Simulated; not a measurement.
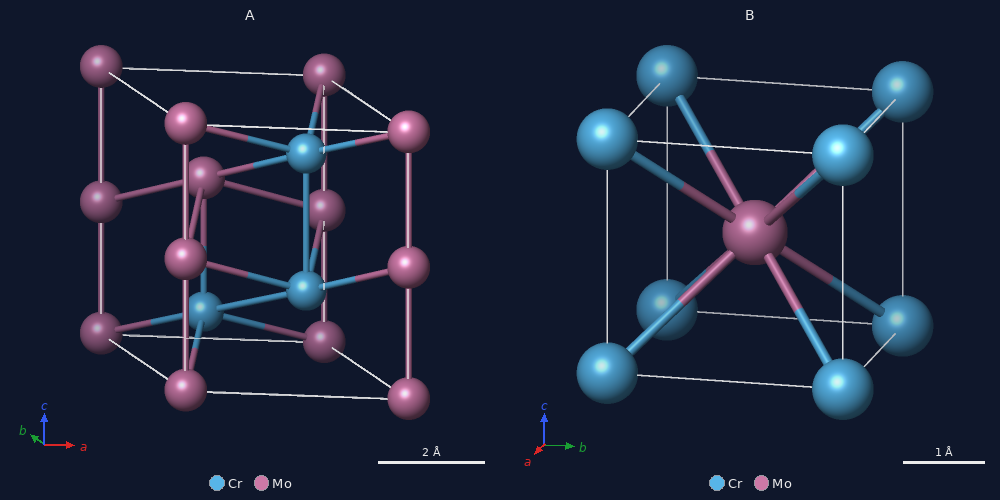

Two structures of CrMo, each relaxed to rest (conventional cells in solid outline, small ones repeated, not to one scale). Method: DFT PBE, scalar-relativistic, plane waves, PAW, with collinear spins.

**What are A and B?**

A: 6 atoms a cell on a primitive hexagonal lattice, P3m1. B: caesium chloride (CsCl, B2) type, Pm-3m.

**Which structure is more stable?**

B is lower, by 32 meV/atom at this level of theory (energies at zero smearing). Volumes: A 13.9, B 13.7 Å³/atom.

Time and hardware: of two timed runs behind this (PBE cell relaxation), the shorter took 4.4 min of wall time and the longer 12 min, on one thread of Intel Xeon 6975P-C (Granite Rapids). Shared hosts; development build.
